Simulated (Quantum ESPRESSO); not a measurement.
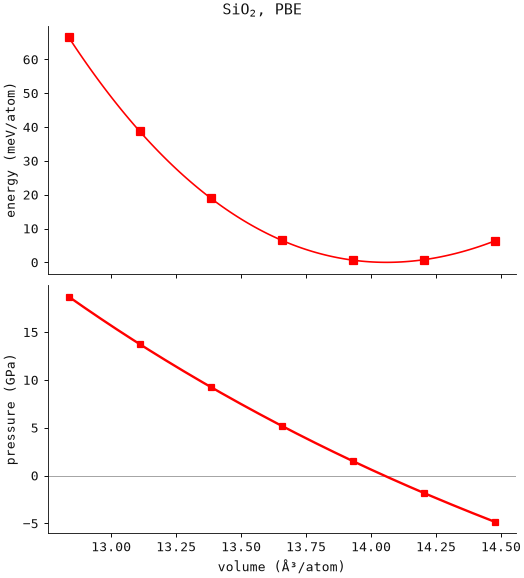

The plot gives the computed energy and pressure against volume for SiO₂, space group Fddd (No. 70).

Cell as given: a = 8.744 Å, b = 7.732 Å, c = 5.274 Å, α = 82.15°, β = 61.16°, γ = 36.69°; 12 atoms.

Calculation (Quantum ESPRESSO 7.5): plane-wave DFT, no spin polarisation; energies at scaled volumes of the given cell, shape and fractions fixed, counted from the fit's minimum, third-order Birch-Murnaghan fit. Level: PBE.

- k mesh: 6×6×6
- occupations: Fermi–Dirac
- smearing width: 0.05 eV
- potentials: GBRV 1.5 PBE
- wave cutoff: 612.3 eV
- density cutoff: 4898 eV

**Give the fitted equation-of-state parameters.**

A third-order Birch–Murnaghan fit gives V0 = 14.06 Å³/atom, B0 = 172 GPa and B′ = 4.0.

**How does the pressure vary with volume?**

It falls from 18.71 GPa at volume 12.84 Å³/atom to −4.82 GPa at 14.48 Å³/atom, and changes sign near 14.05 Å³/atom.

Note: the atomic fractions, and in a volume scan the shape, are frozen while scaling, which makes layered, chain and framework solids too stiff.

Time and hardware: the PBE equation of state behind this (12 atoms in its input) took 25 min of wall time on 2 MPI ranks of Arm Neoverse V1. Command: `OMP_NUM_THREADS=1 mpirun -n 2 pw.x -nk 2 -in pw.in > pw.out`. The host was shared with other jobs, which can slow a run.
